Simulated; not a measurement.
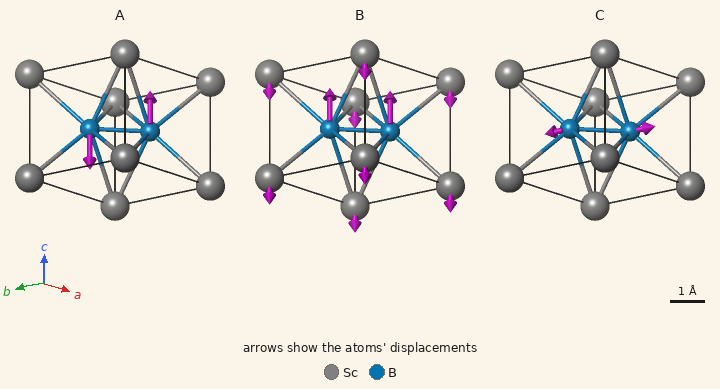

Three optical modes of a crystal of ScB₂ at the zone centre, in no order (one member of each degenerate set). The purple arrows are the displacements of the atoms (eigenvector over the root of the mass), of arbitrary overall length and sign. A ball-and-stick model of the cell of the calculation, seen from a free direction.

Computed with DFT LDA, scalar-relativistic, plane waves, PAW. (plane-wave cutoff 420 eV; k-point mesh 18 × 18 × 12; occupations fermi dirac; smearing width 0.15 eV; no spin polarisation)

The frequencies depend somewhat on the k-mesh and the smearing.

**Order them from the lowest to the highest frequency (imaginary ones first).**

B (443 cm⁻¹), A (628 cm⁻¹), C (791 cm⁻¹). B, A₂u: The B sublattice moves against the Sc sublattice, along c; the kinetic energy is shared as B 68 %, Sc 32 %. A, B₁g: The Sc atoms stay at rest; all motion is along c; atoms of one kind move against one another, with no net shift of their sublattice. C, E₂g: The Sc atoms stay at rest; all motion is along b; atoms of one kind move against one another, with no net shift of their sublattice; it stretches the shortest B–B bonds (1.79 Å). The crystal is metallic in this run.

A run of the LDA phonon calculation behind this took 88 s (wall time) on one thread of Arm Neoverse V1, with a peak memory of 1.1 GiB. Command: `dft run input.yaml --threads 1 --pin off --max-ram 3072MiB --backend cpu --events-out ev --progress --plain --runs-dir out`. The host was shared, and the program was a development build.
